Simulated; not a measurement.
**Run report: Al8Sb8H6C2SO, single-point calculation (part 1 of 2)**

Al8Sb8H6C2SO (slab, 26 atoms in the cell), computed with DFT PBE+D3(BJ), scalar-relativistic, plane waves, PAW, no spin polarisation.

The structure derives from an entry of the Crystallography Open Database. It belongs to a series of runs on one base structure; here: the whole at its places in the relaxed adsorbed structure. Figures and captions count atoms from 1; the log counts them from 0 in places.

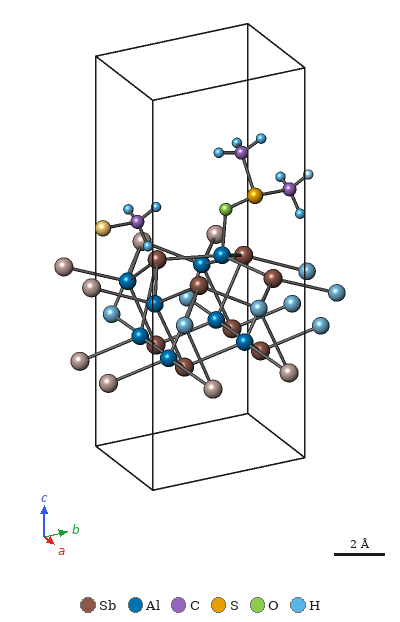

Figure 1. The structure (ball-and-stick view of the cell of the calculation, with the vacuum cut short, seen slightly off an axis; neighbours outside the cell are drawn fainter).

## Input file
```yaml
crystal:
  lattice:
    - [8.6961437644, 0.0, 0.0]
    - [-4.3480718822, 7.531081415, 0.0]
    - [0.0, 0.0, 27.1436322818]
  atoms:
    - { symbol: Sb, position: [0.1666666667, 0.8333333333, 0.2947284253] }
    - { symbol: Sb, position: [0.1666666667, 0.3333333333, 0.2947284253] }
    - { symbol: Sb, position: [0.6666666667, 0.8333333333, 0.2947284253] }
    - { symbol: Sb, position: [0.6666666667, 0.3333333333, 0.2947284253] }
    - { symbol: Al, position: [0.3333333333, 0.1666666667, 0.3274265715] }
    - { symbol: Al, position: [0.3333333333, 0.6666666667, 0.3274265715] }
    - { symbol: Al, position: [0.8333333333, 0.1666666667, 0.3274265715] }
    - { symbol: Al, position: [0.8333333333, 0.6666666667, 0.3274265715] }
    - { symbol: Sb, position: [0.4171465086, 0.8164072366, 0.4236981292] }
    - { symbol: Sb, position: [0.3811157707, 0.2608086056, 0.4420645782] }
    - { symbol: Sb, position: [0.9077320274, 0.824987325, 0.4209271932] }
    - { symbol: Sb, position: [0.916352719, 0.3364395723, 0.4348423538] }
    - { symbol: Al, position: [0.5910287383, 0.1673737534, 0.3936138916] }
    - { symbol: Al, position: [0.564836252, 0.6191554053, 0.4433805556] }
    - { symbol: Al, position: [0.0826400713, 0.1788212988, 0.3933545509] }
    - { symbol: Al, position: [0.0846842839, 0.6656477719, 0.3951110232] }
    - { symbol: C, position: [0.7894669362, 0.9772873338, 0.540665562] }
    - { symbol: S, position: [0.7669051374, 0.7594980757, 0.540024819] }
    - { symbol: C, position: [0.6921557337, 0.6993914528, 0.6033276464] }
    - { symbol: O, position: [0.5872537244, 0.6349055726, 0.5136317655] }
    - { symbol: H, position: [0.8264698024, 1.0332706038, 0.5034555641] }
    - { symbol: H, position: [0.8972385125, 1.0598484659, 0.5663190263] }
    - { symbol: H, position: [0.6629219512, 0.9659514937, 0.5516814657] }
    - { symbol: H, position: [0.5748147034, 0.7124874608, 0.6097540518] }
    - { symbol: H, position: [0.6595057679, 0.5611880338, 0.6079122112] }
    - { symbol: H, position: [0.8018954015, 0.7863003103, 0.6278338901] }
basis:
  ecutwfc: 420
kpoints:
  mp_grid: { grid: [2, 2, 1] }
hamiltonian:
  xc: pbe
  dispersion: d3bj
scf:
  occupations: { method: gaussian, width: 0.05 }
output:
  forces: true
  eigenvalues: true
  write_density: true
  volumetric_format: npy
efield:
  axis: 3
  dipole_correction: true
  ramp_width: 0.04
```

Run on 4 threads of Arm Neoverse V1, 24 GiB of memory available, shared host.

Command:
```bash
dft run input.yaml --threads 4 --pin off --max-ram 10240MiB --backend cpu --events-out ev --progress --plain --runs-dir out
```

## What the program printed
```
Engine: dft, aarch64-unknown-linux-gnu
Pseudopotentials: kind: paw
Pseudopotential: Sb, paw, valence charge 15, recommended cutoff 420 eV (normal), Sb.paw
Pseudopotential: Al, paw, valence charge 3, recommended cutoff 420 eV (normal), Al.paw
Pseudopotential: C, paw, valence charge 4, recommended cutoff 420 eV (normal), C.paw
Pseudopotential: S, paw, valence charge 6, recommended cutoff 420 eV (normal), S.paw
Pseudopotential: O, paw, valence charge 6, recommended cutoff 420 eV (normal), O.paw
Pseudopotential: H, paw, valence charge 1, recommended cutoff 420 eV (normal), H.paw
Functional definition: PBE
  parameter kappa = 0.804
  parameter beta = 0.06672455060314922
  exchange = pbe_x(kappa = kappa, mu = beta*pi^2/3)
  correlation = pbe_c(beta = beta)
Crystal: 26 atoms, lattice volume = 1777.674 Å³
Basis set: ecut = 420 eV, 34909 PW (Γ), exchange–correlation on 120×120×384 points (8 copies of the dense FFT grid, shifted against one another)
Bands: 111, of which v1, the nominal top of the filled ones, is band 85 counted from 1 (84 counted from 0)
Symmetry: 1 space group operations
Space group: P1 (ITA 1), of the structure as read, at distance tolerance 1.2e-4 Å
k-points: 4
Non-local potential: Sb, projectors of the file, l = 0: 2, l = 1: 2, l = 2: 2, l = 3: 2
Non-local potential: Al, projectors of the file, l = 0: 2, l = 1: 2, l = 2: 1
Non-local potential: C, projectors of the file, l = 0: 2, l = 1: 2, l = 2: 1
Non-local potential: S, projectors of the file, l = 0: 2, l = 1: 2, l = 2: 2
Non-local potential: O, projectors of the file, l = 0: 2, l = 1: 2, l = 2: 1
Non-local potential: H, projectors of the file, l = 0: 2, l = 1: 1
PAW form: soft (Blöchl's): semilocal exchange-correlation on the pseudo side does not see the compensation charge
PAW one-centre angular grid: Sb, 590 points (default); XC on 64 Gauss nodes
PAW one-centre angular grid: Al, 110 points (default); XC on 64 Gauss nodes
PAW one-centre angular grid: C, 110 points (default); XC on 64 Gauss nodes
PAW one-centre angular grid: S, 110 points (default); XC on 64 Gauss nodes
PAW one-centre angular grid: O, 110 points (default); XC on 64 Gauss nodes
PAW one-centre angular grid: H, 110 points (default); XC on 64 Gauss nodes
Initial density: superposition of atomic densities (neutral atoms: chi_scale 0, normalization atom), corrected by the library's trained network
Initial wavefunctions: pseudopotential atomic-orbital guess
Functional: x = pbe(κ = 0.804, μ = 0.2195149727645171), c = pbe(β = 0.06672455060314922)
SCF iter   1: F=—  HF=-58245.523273 eV  |F-HF|=—  |Δ(HF+E_count)|=         —  Δρ=2.20e-3  dr2=8.90e-1  ethr=1.77e-3  p=0.244 e·Å  D=2.48e-2 V/Å  ΔV_dip=-0.67 eV  dr2_dipole=3.23e-1  V_vac-E_F(+/−)=3.97/4.64 eV  ⟨swp⟩=8.2  Hψ=2049  notcnv=0  defer=33
efield: sawtooth ramp at fractional position 0.9413 (placed from the atoms, in the widest stretch of the axis that holds none; the zero of the levels goes with the place), width 0.0400; the density the first Hamiltonian is built on has a dipole p = 0.244 e·Å; the dipole correction subtracts the counter field D = 2.48e-2 V/Å, which shifts the + side's vacuum level by -0.67 eV against the − side's; the planar-averaged density in the ramp window peaks in size at 6.8e-6 e/Å³
preconditioner: auto → Resta (q_TF=auto, 1.845 Å⁻¹)  ε∞=2.0  [insulator: Δε(μ)=0.494 eV  Ē_g=8.136 eV  σ=0.050 eV  W_gap=1.00  n_scr=200 (ndim 8)  ℏωp=8.2 eV  f_vac=0.654  D(μ)=0.00/eV (n_scr^D=0)  ε∞_Penn≈2.0  vacuum switching on, ρ_ref=4.8e-3 e/Å³]
SCF iter   2: F=—  HF=-58245.387035 eV  |F-HF|=—  |Δ(HF+E_count)|=   1.36e-1  Δρ=2.79e-3  dr2=1.68e0  ethr=5.23e-4  p=1.026 e·Å  D=1.04e-1 V/Å  ΔV_dip=-2.83 eV  dr2_dipole=3.66e-1  V_vac-E_F(+/−)=2.05/4.88 eV  ⟨swp⟩=3.5  Hψ=706  notcnv=0  defer=71
SCF iter   3: F=—  HF=-58245.258580 eV  |F-HF|=—  |Δ(HF+E_count)|=   1.28e-1  Δρ=1.23e-3  dr2=3.27e-1  ethr=5.23e-4  p=0.673 e·Å  D=6.85e-2 V/Å  ΔV_dip=-1.86 eV  dr2_dipole=1.47e-1  V_vac-E_F(+/−)=2.62/4.48 eV  ⟨swp⟩=3.0  Hψ=577  notcnv=0  defer=79
SCF iter   4: F=—  HF=-58245.214341 eV  |F-HF|=—  |Δ(HF+E_count)|=   4.42e-2  Δρ=6.75e-4  dr2=2.56e-2  ethr=1.92e-4  p=0.863 e·Å  D=8.79e-2 V/Å  ΔV_dip=-2.39 eV  dr2_dipole=1.04e-2  V_vac-E_F(+/−)=2.20/4.58 eV  ⟨swp⟩=2.8  Hψ=441  notcnv=0  defer=80
SCF iter   5: F=—  HF=-58245.212186 eV  |F-HF|=—  |Δ(HF+E_count)|=   2.16e-3  Δρ=3.13e-4  dr2=1.92e-3  ethr=1.51e-5  p=0.962 e·Å  D=9.79e-2 V/Å  ΔV_dip=-2.66 eV  dr2_dipole=5.60e-5  V_vac-E_F(+/−)=1.92/4.58 eV  ⟨swp⟩=2.8  Hψ=676  notcnv=0  defer=70
SCF iter   6: F=—  HF=-58245.212873 eV  |F-HF|=—  |Δ(HF+E_count)|=   6.88e-4  Δρ=1.22e-4  dr2=3.59e-4  ethr=1.13e-6  p=0.976 e·Å  D=9.93e-2 V/Å  ΔV_dip=-2.70 eV  dr2_dipole=8.18e-10  V_vac-E_F(+/−)=1.88/4.58 eV  ⟨swp⟩=2.0  Hψ=580  notcnv=0  defer=70
SCF iter   7: F=—  HF=-58245.212973 eV  |F-HF|=—  |Δ(HF+E_count)|=   9.94e-5  Δρ=3.95e-5  dr2=4.30e-5  ethr=2.11e-7  p=0.977 e·Å  D=9.95e-2 V/Å  ΔV_dip=-2.70 eV  dr2_dipole=5.18e-6  V_vac-E_F(+/−)=1.87/4.57 eV  ⟨swp⟩=2.0  Hψ=554  notcnv=0  defer=70
SCF iter   8: F=—  HF=-58245.213192 eV  |F-HF|=—  |Δ(HF+E_count)|=   2.19e-4  Δρ=1.43e-5  dr2=4.06e-6  ethr=2.53e-8  p=0.980 e·Å  D=9.97e-2 V/Å  ΔV_dip=-2.71 eV  dr2_dipole=2.76e-8  V_vac-E_F(+/−)=1.87/4.57 eV  ⟨swp⟩=2.0  Hψ=604  notcnv=0  defer=70
SCF iter   9: F=—  HF=-58245.213195 eV  |F-HF|=—  |Δ(HF+E_count)|=   3.48e-6  Δρ=5.15e-6  dr2=5.36e-7  ethr=2.39e-9  p=0.980 e·Å  D=9.97e-2 V/Å  ΔV_dip=-2.71 eV  dr2_dipole=1.33e-8  V_vac-E_F(+/−)=1.87/4.57 eV  ⟨swp⟩=2.0  Hψ=550  notcnv=0  defer=70
SCF iter  10: F=-58245.213196 eV  HF=-58245.213196 eV  |F-HF|=1.67e-8  |Δ(HF+E_count)|=   7.61e-7  Δρ=1.54e-6  dr2=7.51e-8  ethr=5.88e-11  p=0.980 e·Å  D=9.97e-2 V/Å  ΔV_dip=-2.71 eV  dr2_dipole=1.42e-9  V_vac-E_F(+/−)=1.87/4.57 eV  ⟨swp⟩=23.2  Hψ=2859  notcnv=0
SCF 1 converged in 10 iterations: F = -58245.213196 eV  dr2 = 7.51e-8
  greatest PAW one-centre occupation: 0.995 electrons in one spin orbital (limit 2), on the Sb atom at site 1 (counted from 0), in its partial waves of l = 2
```

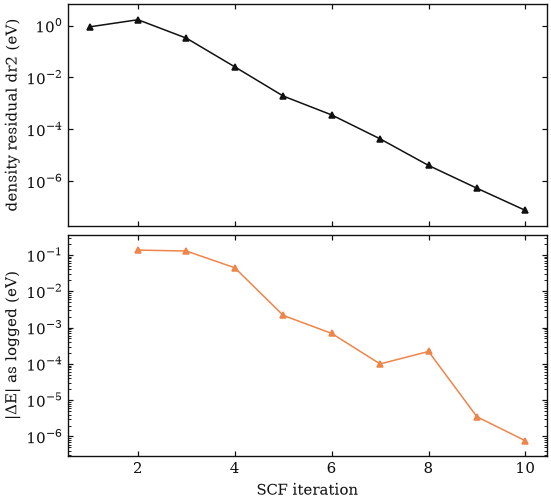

Figure 2. Convergence of the self-consistent field: density residual dr2 and size of the energy change against the SCF iteration. The residual falls almost steadily, with no more than small rises.

```
SCF converged after 10 iterations
Free energy (F): -58245.213196 eV
Harris-Foulkes:  -58245.213196 eV  (|F-HF|=1.67e-8)
Internal energy: -58245.213196 eV  (E = F + TS)
E sigma→0 (E₀):  -58245.213196 eV
Fermi energy:    -0.156268 eV
Dipole field:    D = 0.099715 V/Å  (p = 0.979601 e·Å, saw-weighted, corrected)
Work function:   Φ+ = 1.8670 eV   Φ− = 4.5736 eV
Levels:          The Fermi level and band energies are counted from a zero that moves with the ramp; work functions are not
--- Per-component energies (eV) ---
  E_band       = -2882.267030
  E_kinetic    = 2382.145085
  E_local      = -102989.357122  (includes V_loc(G=0)·N_el)
  E_nonlocal   = 3128.739042
  E_hartree    = 49992.939939
  E_xc         = -1737.828201
  E_vxc        = -1360.503831  (∫ρ·V_xc dr)
  E_paw        = -41311.621723  (= ΣΔE_a)
  E_vpaw       = -4061.042924  (= ΣTr[D̂ρ^β])
  E_aug_tail   = -0.005739  (compensation charges beyond the density's cutoff)
  E_efield     = 0.048840  (sawtooth field / dipole correction)
  E_vefield    = 31.875358  (∫n·V_field dr)
  E_ewald      = 32294.111487
  E_disp       = -4.384804  (pairwise vdW)
  E_smearing   = -0.000000  (= −TS)
  E_closure    = 0.000000  (closes the sum)
  Σ components = -58245.213196   (vs F -58245.213196, Δ=0.00e0)
--- Forces (eV/Å), atoms counted from 1 ---
  atom   1  Sb     0.01407871    -0.23839937    -0.19062136
  atom   2  Sb     0.09778187    -0.16943257    -0.09332415
  atom   3  Sb    -0.01142035     0.16975215    -0.66919639
  atom   4  Sb    -0.13941909    -0.19328523    -0.06004163
  atom   5  Al     0.03250103     0.04656466     0.35552866
  atom   6  Al     0.57400823     0.40756016     0.41841606
  atom   7  Al    -0.01607844    -0.36018703    -0.02882294
  atom   8  Al    -0.55461153     0.33942359     0.27002406
  atom   9  Sb    -0.00005134     0.00160433     0.00151334
  atom  10  Sb     0.00101575    -0.00005634    -0.00274499
  atom  11  Sb    -0.00129623    -0.00318856     0.00216150
  atom  12  Sb    -0.00071245    -0.00011619     0.00089489
  atom  13  Al    -0.00014150    -0.00087758    -0.00011661
  atom  14  Al     0.00141795    -0.00072232     0.00446581
  atom  15  Al     0.00024229     0.00192623    -0.00112485
  atom  16  Al     0.00149833    -0.00037169    -0.00020201
  atom  17  C      0.00550348    -0.00575395    -0.00267474
  atom  18  S      0.01562034     0.02316528     0.01586221
  atom  19  C      0.00361301     0.00076096    -0.00464818
  atom  20  O     -0.02225645    -0.01983010    -0.01910629
  atom  21  H     -0.00181316    -0.00035541     0.00689279
  atom  22  H     -0.00417406     0.00086770    -0.00207761
  atom  23  H      0.00470766     0.00118430    -0.00287329
  atom  24  H      0.00093366    -0.00093802    -0.00144951
  atom  25  H     -0.00028544     0.00066517     0.00012847
  atom  26  H     -0.00066280     0.00006047     0.00324895
  max |Σ_I F_I| component: 1.12e-4 eV/Å
--- Band table (eV) ---
```

The PBE+D3(BJ) single point behind this (26 atoms in its input) took 21 s of wall time on 4 threads of Arm Neoverse V1. The machine was shared, so the time is rough. The program was a development build.
